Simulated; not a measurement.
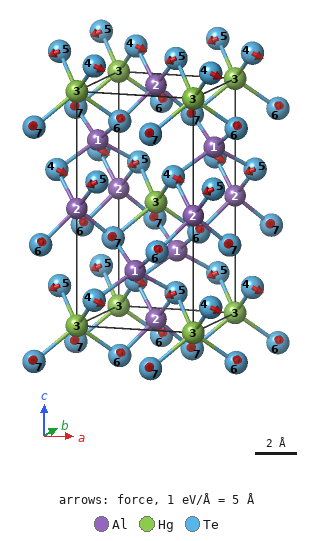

Starting geometry of crystalline Al₂HgTe₄ (built on the database structure type) with the computed forces as red arrows. Style: ball-and-stick. Shown: the conventional cell (2 times the calculation's cell), slightly off an axis. Lengths and directions refer to the drawn axes.

Computed with an electronic-structure code, DFT, r2SCAN+rVV10, plane waves, PAW.

Input file:
```yaml
crystal:
  lattice:
    - [-3.0639329712, 3.0639329712, 5.8896017995]
    - [3.0639329712, -3.0639329712, 5.8896017995]
    - [3.0639329712, 3.0639329712, -5.8896017995]
  atoms:
    - { symbol: Al, position: [0.25, 0.75, 0.5] }
    - { symbol: Al, position: [0.5, 0.5, 0.0] }
    - { symbol: Hg, position: [0.0, 0.0, 0.0] }
    - { symbol: Te, position: [0.8613435254, 0.3885752943, 0.9701280465] }
    - { symbol: Te, position: [0.4184472478, 0.8912154788, 0.0298719535] }
    - { symbol: Te, position: [0.1087845212, 0.1386564746, 0.5272317689] }
    - { symbol: Te, position: [0.6114247057, 0.5815527522, 0.4727682311] }
kpoints:
  mp_grid: { grid: [6, 6, 6] }
hamiltonian:
  xc: r2scan
  dispersion: rvv10
scf:
  occupations: { method: fermi_dirac, width: 0.03 }
relax:
  f_tol: 0.01
  cell: {}
  max_steps: 120
```

Command:
```bash
dft run input.yaml --threads 4 --pin off --max-ram 4608MiB --backend cpu --events-out ev --progress --plain --runs-dir out
```

### What follows when this structure is relaxed?

It isn't relaxed: the largest force vector, on Te atoms, is 0.13 eV/Å. The atoms end up moving mostly along the starting forces (cosine between the two patterns 0.94). The largest moves relative to the cell, 0.038 Å, are those of Te4, Te5, Te6 and Te7. Te4 goes along [3 2 −1]. Al and Hg stay in place. The drawn cell changes as follows: a = b 6.128 → 6.166 Å (+0.6 %), c 11.779 → 11.835 Å (+0.5 %); the volume changes by +1.7 %. Some distances before and after: Hg3–Te4 2.820 → 2.832 Å, Al2–Te4 2.632 → 2.627 Å. The space group stays I-4 (No. 82). Over 2 accepted moves (4 points after the start) the energy falls by 12.2 meV per cell of the calculation. Largest force component: 0.11 eV/Å at the start, 0.0026 eV/Å at the end. The pressure goes from 0.30 to 0.00 GPa. The line search rejected the trial step at point 1 of the run, counted from 0. The SCF was repeated once at an unchanged geometry on a basis and grid sized afresh for the cell, which shifted the energy by 0.5 meV per cell of the calculation at most.

Time and hardware: the r2SCAN+rVV10 relaxation behind this (7 atoms in its input) took 1.9 min of wall time on 4 threads of Arm Neoverse V2, with a peak memory of 1.6 GiB. The host was shared, so the time is rough. The program was a development build.
